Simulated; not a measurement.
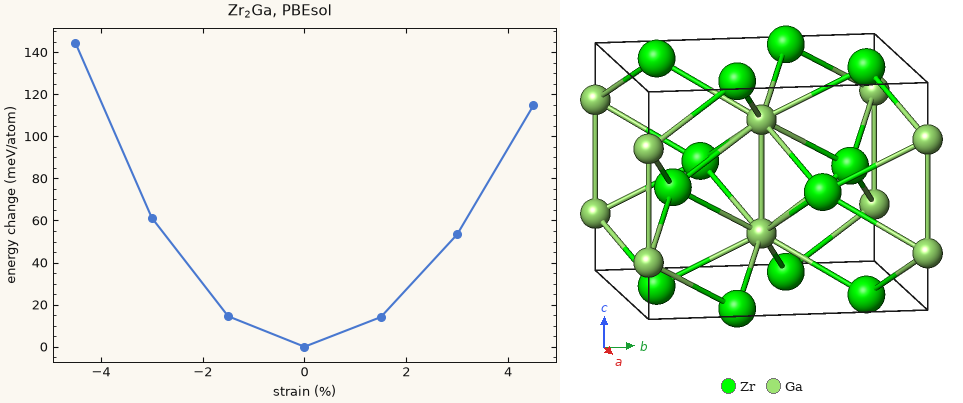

The plot gives the computed energy change against strain for Zr₂Ga, space group I4/mcm (No. 140). The cell is drawn beside the plot.

The given structure:
```
CELL_PARAMETERS angstrom
6.62521 0.00000 0.00000
0.00000 6.62521 0.00000
0.00000 0.00000 5.38788
ATOMIC_POSITIONS crystal
Zr 0.15326 0.65326 0.00000
Zr 0.84674 0.65326 0.50000
Zr 0.84674 0.34674 0.00000
Zr 0.15326 0.34674 0.50000
Zr 0.65326 0.15326 0.50000
Zr 0.34674 0.15326 0.00000
Zr 0.34674 0.84674 0.50000
Zr 0.65326 0.84674 0.00000
Ga 0.00000 0.00000 0.25000
Ga 0.00000 0.00000 0.75000
Ga 0.50000 0.50000 0.75000
Ga 0.50000 0.50000 0.25000
```

Method: energy, stress and cell of a relaxed crystal along a series of strains, atoms and what the cell freedom names relaxed within the symmetry; stress is positive in compression; plane waves with PAW datasets, Γ-centred k mesh; energies extrapolated to zero smearing. Level: PBEsol, no spin polarisation.

wave cutoff 420 eV; k mesh 6×6×8; occupations Gaussian; smearing width 0.1 eV; strain kind isotropic; cell freedom cell held, all vectors scaled.

From this curve and the settings, what does the calculation give for the stress zz, volume change and stress xx at the same points?

The stress zz falls from 20.21 GPa at strain −4.5 % to −12.21 GPa at 4.5 %, and changes sign near 0.0 %. The volume change rises from −12.90 % at strain −4.5 % to 14.12 % at 4.5 %. The stress xx falls from 20.47 GPa at strain −4.5 % to −11.60 GPa at 4.5 %, and changes sign near 0.0 %.

```json
{"strain (%)": "-4.5", "stress zz (GPa)": "20.21", "volume change (%)": "-12.90", "stress xx (GPa)": "20.47"}
{"strain (%)": "-3.0", "stress zz (GPa)": "12.20", "volume change (%)": "-8.73", "stress xx (GPa)": "12.44"}
{"strain (%)": "-1.5", "stress zz (GPa)": "5.50", "volume change (%)": "-4.43", "stress xx (GPa)": "5.68"}
{"strain (%)": "0.0", "stress zz (GPa)": "-0.17", "volume change (%)": "0.00", "stress xx (GPa)": "0.04"}
{"strain (%)": "1.5", "stress zz (GPa)": "-4.96", "volume change (%)": "4.57", "stress xx (GPa)": "-4.62"}
{"strain (%)": "3.0", "stress zz (GPa)": "-8.96", "volume change (%)": "9.27", "stress xx (GPa)": "-8.45"}
{"strain (%)": "4.5", "stress zz (GPa)": "-12.21", "volume change (%)": "14.12", "stress xx (GPa)": "-11.60"}
```

Keep in mind: given cell holds a small stress on this mesh.

Wall time of the runs with 12 atoms in the input: PBEsol single point, 69 s on one thread of Arm Neoverse V2; PBEsol relaxation (6 runs), 1.7 to 2.1 min each on one thread of Intel Xeon 6975P-C (Granite Rapids). Launch command: `dft run input.yaml --threads 1 --pin off --max-ram 2560MiB --backend cpu --events-out ev --progress --plain --runs-dir out`. The times give a sense of scale, and aren't a controlled comparison. The hosts were shared, so the times are rough. The program was a development build.
